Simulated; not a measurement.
```cif
data_structure
_symmetry_space_group_name_H-M 'P 1'
_symmetry_Int_Tables_number 1
_cell_length_a 5.6891
_cell_length_b 5.6891
_cell_length_c 12.8659
_cell_angle_alpha 90.000
_cell_angle_beta 90.000
_cell_angle_gamma 90.000
_cell_volume 416.41
loop_
_atom_site_label
_atom_site_type_symbol
_atom_site_fract_x
_atom_site_fract_y
_atom_site_fract_z
_atom_site_occupancy
Ba1 Ba 0.50000 0.00000 0.25000 1
Ba2 Ba 0.00000 0.50000 0.75000 1
Ba3 Ba 0.00000 0.00000 0.50000 1
Ba4 Ba 0.50000 0.50000 0.00000 1
W1 W 0.00000 0.50000 0.25000 1
W2 W 0.50000 0.00000 0.75000 1
W3 W 0.00000 0.00000 0.00000 1
W4 W 0.50000 0.50000 0.50000 1
O1 O 0.12175 0.23228 0.92221 1
O2 O 0.62175 0.73228 0.42221 1
O3 O 0.37825 0.26772 0.42221 1
O4 O 0.87825 0.76772 0.92221 1
O5 O 0.12175 0.73228 0.32779 1
O6 O 0.62175 0.23228 0.82779 1
O7 O 0.23228 0.37825 0.17221 1
O8 O 0.73228 0.87825 0.67221 1
O9 O 0.76772 0.12175 0.07779 1
O10 O 0.26772 0.62175 0.57779 1
O11 O 0.23228 0.87825 0.07779 1
O12 O 0.73228 0.37825 0.57779 1
O13 O 0.26772 0.12175 0.67221 1
O14 O 0.76772 0.62175 0.17221 1
O15 O 0.87825 0.26772 0.32779 1
O16 O 0.37825 0.76772 0.82779 1
```

Space group I4₁/a; a cell that goes back to a database of computed crystals (as listed there, or changed since), not necessarily the ambient phase.

These are results of an electronic-structure code, DFT PBE, scalar-relativistic, plane waves, PAW, not measurements.

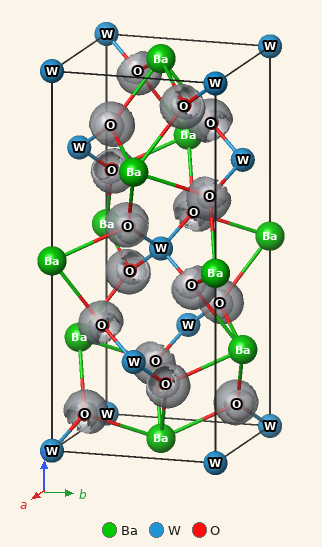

BaWO4. Isosurface of the ELF at 0.8 (grey), seen slightly off an axis. Only the valence region is drawn (cores and ρ < 0.01 e/Å³ removed). Sticks mark near contacts.

In a PAW calculation such maps are meaningful between the atoms, not at the nuclei.

Where are the electrons localised?

Answer. The surface consists of 16 regions wrapped around O (the valence shell of each), counted in one cell of 24 atoms. Regions shared between cells count once. Profiles from the grid: W–O (1.80 Å): the ELF peaks at about 0.75 in the valence shell of O, 0.5 Å from its nucleus, and drops to about 0.30 between the two atoms. Ba–O (2.78 Å): the ELF is about 0.15 at the midpoint (an ionic contact with no shared pair).

Metal or insulator at this level of theory?

Answer. It is gapped, with a Kohn–Sham gap of 4.7 eV at the computed k-points (the band edges may lie off the mesh, which would make the gap smaller).

Run time: the PBE cell relaxation behind this (12 atoms in its input) took 42 s (wall time) on 8 threads of Arm Neoverse V2, with a peak memory of 0.9 GiB. The command was `dft run input.yaml --threads 8 --pin off --max-ram 16384MiB --backend cpu --events-out ev --progress --plain --runs-dir out`. The host was shared, and the program was a development build.
